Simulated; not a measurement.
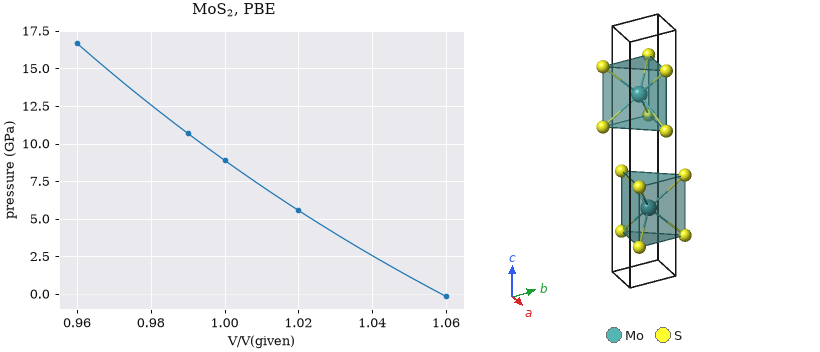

The plot gives the computed pressure against V/V(given) for MoS₂, space group P6_3/mmc (No. 194). The conventional cell is drawn beside the plot.

The given structure:
```xyz
6
Lattice="3.1610 0.0000 0.0000 -1.5805 2.7375 0.0000 0.0000 0.0000 12.2950" Properties=species:S:1:pos:R:3 pbc="T T T"
Mo    0.0000    1.8250    3.0737
Mo    1.5805    0.9125    9.2212
S     0.0000    1.8250    7.7151
S     1.5805    0.9125    1.5676
S     0.0000    1.8250   10.7274
S     1.5805    0.9125    4.5799
```

Computed with an electronic-structure code: periodic Kohn-Sham DFT of a crystal at fixed atoms, scaled to the stated factor times the given cell; pressure positive in compression. Level: PBE.

method frozen-core PAW; relativity scalar; k mesh 10×10×3; occupations Fermi–Dirac; smearing width 0.03 eV; wave cutoff 420 eV; PAW set soft_2.

V(given) is 17.73 Å³/atom.

From this curve and the settings, what does the calculation give for the largest field gradient Vzz at the same points?

The largest field gradient Vzz rises from −9.548 1e21 V/m² at V/V(given) 0.96 to −8.455 1e21 V/m² at 1.06.

```tsv
V/V(given)	largest field gradient Vzz (1e21 V/m²)
0.96	-9.548
0.99	-9.198
1.00	-9.087
1.02	-8.866
1.06	-8.455
```

Note: field gradient without spin-orbit coupling on heavy atoms; shape and atomic fractions are frozen while scaling, which makes layered, chain and framework solids too stiff.

Run times: 5 timed runs behind this (inputs of 6 atoms) took 2.4 to 20 s of wall time each (median 2.8 s), on 2 threads of Intel Xeon 6975P-C (Granite Rapids). Launch command: `dft run input.yaml --threads 2 --pin off --max-ram 6144MiB --backend cpu --events-out ev --progress --plain --runs-dir out`. The hosts were shared with other jobs. The program was a development build.
